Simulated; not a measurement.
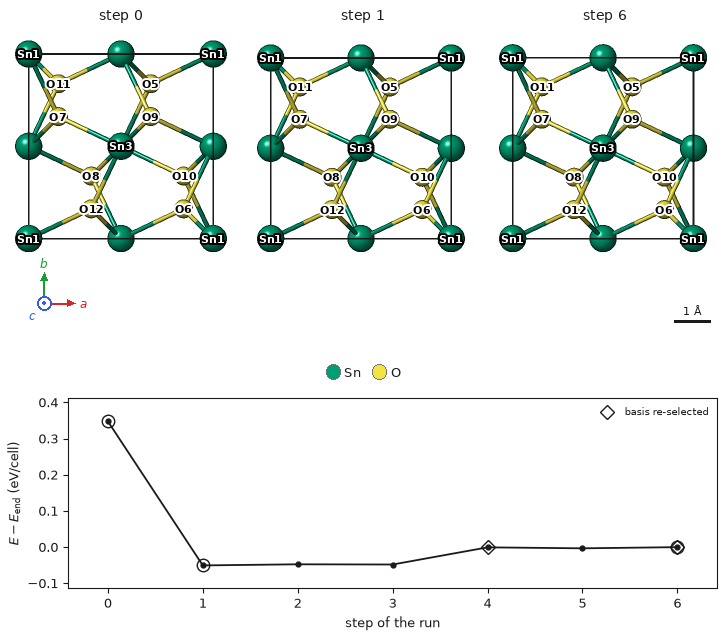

Frames of a relaxation of crystalline SnO$_{2}$ (set up in Pa-3), marked on the history of the run. The picture is a ball-and-stick view of the cell of the calculation, seen along the c axis.

The run lets cell and atoms move.

All numbers below come from an electronic-structure code, Kohn-Sham DFT of a periodic cell, LDA, built-in PAW.

Input
```yaml
crystal:
  lattice:
    - [5.175256, 0.0, 0.0]
    - [0.0, 5.175256, 0.0]
    - [0.0, 0.0, 5.175256]
  atoms:
    - { symbol: Sn, position: [0.0, 0.0, 0.0] }
    - { symbol: Sn, position: [0.5, 0.0, 0.5] }
    - { symbol: Sn, position: [0.5, 0.5, 0.0] }
    - { symbol: Sn, position: [0.0, 0.5, 0.5] }
    - { symbol: O, position: [0.661098, 0.838902, 0.161098] }
    - { symbol: O, position: [0.838902, 0.161098, 0.661098] }
    - { symbol: O, position: [0.161098, 0.661098, 0.838902] }
    - { symbol: O, position: [0.338902, 0.338902, 0.338902] }
    - { symbol: O, position: [0.661098, 0.661098, 0.661098] }
    - { symbol: O, position: [0.838902, 0.338902, 0.161098] }
    - { symbol: O, position: [0.161098, 0.838902, 0.338902] }
    - { symbol: O, position: [0.338902, 0.161098, 0.838902] }
hamiltonian:
  xc: lda
  pseudopotentials: { kind: paw }
kpoints:
  mp_grid: { grid: [5, 5, 5] }
scf:
  occupations: { method: fermi_dirac, width: 0.05 }
output:
  forces: true
  stress: true
  eigenvalues: true
  write_density: true
  write_potential: true
  elf: true
  volumetric_format: npy
relax:
  f_tol: 0.01
  max_steps: 40
  cell: { stress_tol: 0.05 }
```

Run as
```bash
dft run input.yaml --threads 4 --pin off --max-ram 11264MiB --backend cpu --events-out ev --progress --plain --runs-dir out
```

Describe the path.

The largest moves relative to the cell, 0.007 Å, are those of O atoms. Sn stays in place. The volume changes by −6.1 %, with a = b = c 5.175 → 5.068 Å (−2.1 %). Among the contacts that change: O–Sn 2.113 → 2.070 Å. The space group stays Pa-3 (No. 205). The energy falls by 0.348 eV per cell of the calculation in 4 accepted moves (6 points after the start). The largest force component goes from 0.023 to under 0.0001 eV/Å. The pressure goes from −12.48 to −0.01 GPa. The SCF was repeated twice at an unchanged geometry on a basis and grid sized afresh for the cell, which shifted the energy by 47.4 meV per cell of the calculation at most. Energy changes below include the shifts from bases selected anew. From step 0 to 1: volume −6.3 %, energy −0.398 eV per cell of the calculation. From step 1 to 6: volume +0.3 %, energy +50.5 meV per cell of the calculation.

The LDA cell relaxation behind this (12 atoms in its input) needed 23 s on 4 threads of Intel Xeon Platinum 8375C (Ice Lake), with a peak memory of 0.58 GiB. The host was shared, so the time is rough. The program was a development build.
